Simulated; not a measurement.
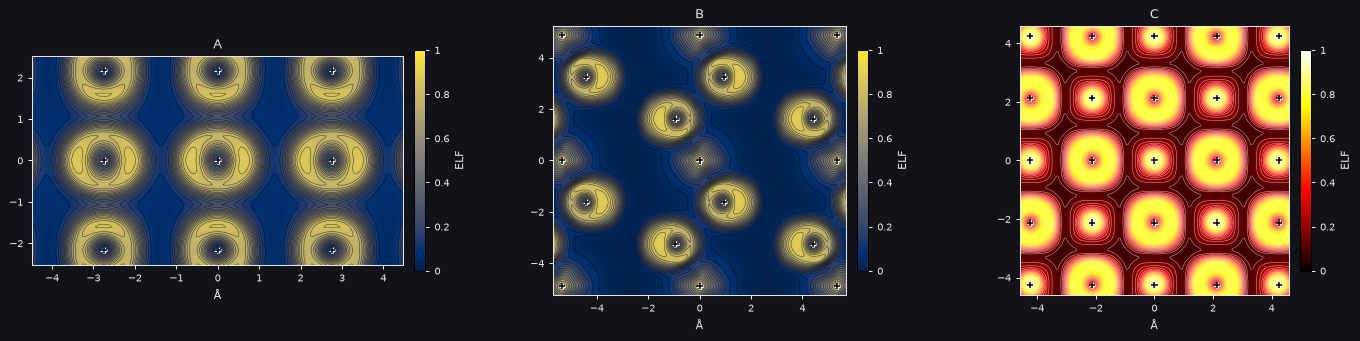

The electron localisation function of 3 systems, each on a plane through atoms (crosses mark nuclei in the plane).

Method: DFT PBE, scalar-relativistic, plane waves, PAW.

System 1: NiO2, the (110) plane of the conventional cell. Space group P-3m1; a structure taken from a database or generated by program, which may or may not match a known phase; computed without spin polarisation.

System 2: C3N, the (010) plane of the conventional cell. Space group P4/mmm; a structure taken from a database or generated by program, which may or may not match a known phase; computed without spin polarisation.

```xyz
4
Lattice="2.7543 0.0000 0.0000 0.0000 2.7543 0.0000 0.0000 0.0000 4.3413" Properties=species:S:1:pos:R:3 pbc="T T T"
C     1.3771    1.3771    3.6512
C     0.0000    0.0000    2.1707
C     1.3771    1.3771    0.6902
N     0.0000    0.0000    0.0000
```

System 3: CuO, the (001) plane of the conventional cell. Space group Fm-3m; a structure taken from a database or generated by program, which may or may not match a known phase; computed without spin polarisation.

```
Cu O
1.0
     3.00177    3.00177    0.00000
    -3.00177    3.00177    0.00000
     0.00000    0.00000    4.24224
Cu O
4 4
Direct
  0.00000 0.50000 0.00000
  0.00000 0.00000 0.50000
  0.50000 0.00000 0.00000
  0.50000 0.50000 0.50000
  0.00000 0.00000 0.00000
  0.00000 0.50000 0.50000
  0.50000 0.50000 0.00000
  0.50000 0.00000 0.50000
```

### Which map belongs to which system?

Panel A is system 2, C3N: the plane holds C and N. C–N (2.17 Å): the ELF peaks at about 0.85 in the valence shell of N, 0.6 Å from its nucleus, and drops to about 0.25 between the two atoms. Panel B is system 1, NiO2: the plane holds Ni and O. Ni–O (1.88 Å): the ELF peaks at about 0.85 in the valence shell of O, 0.6 Å from its nucleus, and is about 0.30 at the midpoint; no localised pair shows between them. Panel C is system 3, CuO: the plane holds Cu and O. Cu–O (2.12 Å): the ELF peaks at about 0.80 in the valence shell of O, 0.6 Å from its nucleus, and is about 0.15 at the midpoint (no localised pair shows between them).

Timing: 3 timed runs behind this (PBE cell relaxation; inputs of 2 to 4 atoms) took 21 s to 7 min of wall time each, on one thread of various AMD EPYC, Arm Neoverse and Intel Xeon processors. Launch command: `dft run input.yaml --threads 1 --pin off --max-ram 2560MiB --backend cpu --events-out ev --progress --plain --runs-dir out`. The hosts were shared, so the times are rough. The program was a development build.
